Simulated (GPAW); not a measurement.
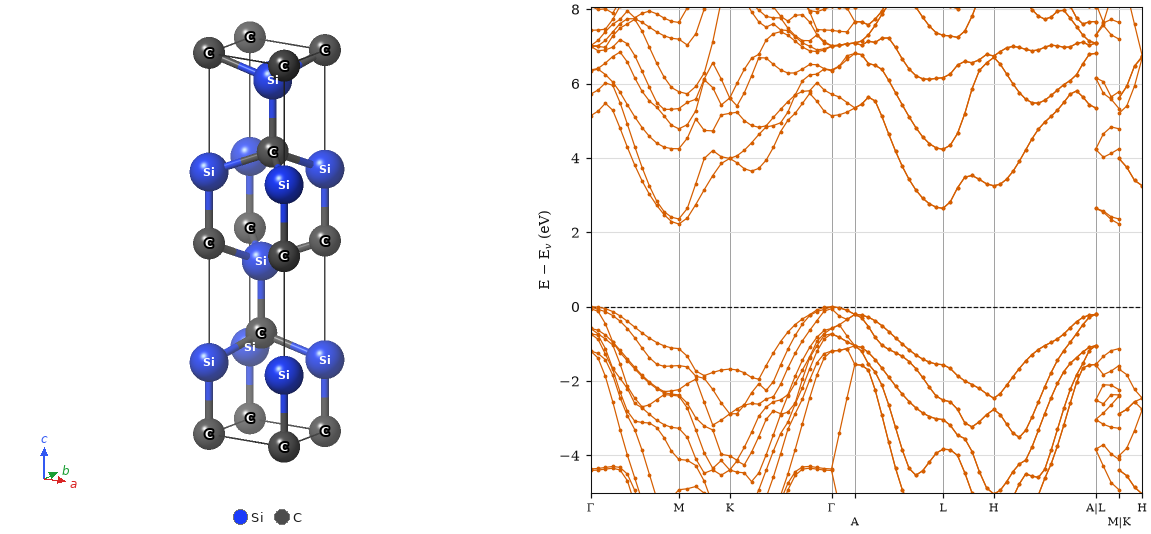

Band structure, beside the structure. Energies are counted from the top of the valence band.

The GPAW input:

run.py:
```python
from ase.dft.bandgap import bandgap
from ase.io import read, write
from ase.units import GPa
from gpaw import GPAW, PW

atoms = read('SiC.cif')

calc = GPAW(mode=PW(800),
            xc='revPBE',
            kpts={'size': (6, 6, 2), 'gamma': True},
            occupations={'name': 'fermi-dirac', 'width': 0.05},
            nbands=32,
            convergence={'density': 1e-05, 'energy': 1e-05},
            maxiter=150,
            txt='gpaw.txt')
atoms.calc = calc
energy = atoms.get_potential_energy()
forces = atoms.get_forces()
stress = atoms.get_stress()
calc.write('gs.gpw')
write('result.traj', atoms)
print(f'Energy: {energy:.6f} eV')
print('Forces (eV/A):')
print(forces.round(4))
print('Stress (GPa):', (stress / GPa).round(3))
print('Fermi level:', round(calc.get_fermi_level(), 4), 'eV')
print(f'Gap: {bandgap(calc)[0]:.4f} eV, direct: {bandgap(calc, direct=True)[0]:.4f} eV')

path = atoms.cell.bandpath('GMKGALHA,LM,KH', npoints=80, eps=1e-4)
bs_calc = calc.fixed_density(kpts=path, symmetry='off', nbands=50,
                             convergence={'bands': 'CBM+6.0', 'eigenstates': 1e-6}, txt='bands.txt')
bs = bs_calc.band_structure()
bs.write('bs.json')
print(f'Gap on the path: {bandgap(bs_calc)[0]:.4f} eV')
```

SiC.cif:
```cif
data_SiC
_cell_length_a 3.07569415
_cell_length_b 3.07569415
_cell_length_c 10.07064648
_cell_angle_alpha 90.00000000
_cell_angle_beta 90.00000000
_cell_angle_gamma 120.00000000
_space_group_name_H-M_alt 'P6_3mc'
_space_group_name_Hall 'P 6c -2c'
_space_group_IT_number 186
loop_
_space_group_symop_operation_xyz
'x,y,z'
'x-y,x,z+1/2'
'-y,x-y,z'
'-x,-y,z+1/2'
'-x+y,-x,z'
'y,-x+y,z+1/2'
'y,x,z+1/2'
'x,x-y,z'
'x-y,-y,z+1/2'
'-y,-x,z'
'-x,-x+y,z+1/2'
'-x+y,y,z'
loop_
_atom_site_label
_atom_site_type_symbol
_atom_site_symmetry_multiplicity
_atom_site_Wyckoff_symbol
_atom_site_fract_x
_atom_site_fract_y
_atom_site_fract_z
_atom_site_occupancy
Si1 Si 2 a 0.0000000000 0.0000000000 0.1878943800 1
Si2 Si 2 b 0.3333333333 0.6666666667 0.4378419800 1
C1 C 2 a 0.0000000000 0.0000000000 0.0004600500 1
C2 C 2 b 0.3333333333 0.6666666667 0.2498025900 1
```

System: SiC, space group P6_3mc, 8 atoms in the cell.

GPAW 26.7.0; revPBE, the program's PAW data sets (release 1.2.1) made for this functional, no spin polarisation, no spin-orbit coupling, 6×6×2 k mesh, 800 eV cutoff, Fermi-Dirac smearing of 0.05 eV.

Question: What does the band structure say about the gap?

Answer: A semiconductor. The gap along this path is 2.22 eV and indirect, from the valence-band top at Γ to the conduction-band bottom at M; the smallest direct gap is 3.35 eV, at M.

Question: How much do the top valence band and the lowest conduction band disperse along the path?

Answer: The top valence band spans 2.5 eV and the lowest conduction band 3.6 eV.

Question: What are the direct gaps at M, A and Γ?

Answer: The direct gaps are 3.35 eV at M, 5.55 eV at A and 5.14 eV at Γ.

The k mesh is coarse. LDA, GGA and most meta-GGA functionals understate gaps. The cell is at 8 GPa in this functional. The cell is a database's computed one.

Timing: the revPBE band structure behind this (8 atoms in its input) took 3.5 min on one thread of Intel Xeon Platinum 8375C (Ice Lake). The host was shared with other jobs, which can slow a run.
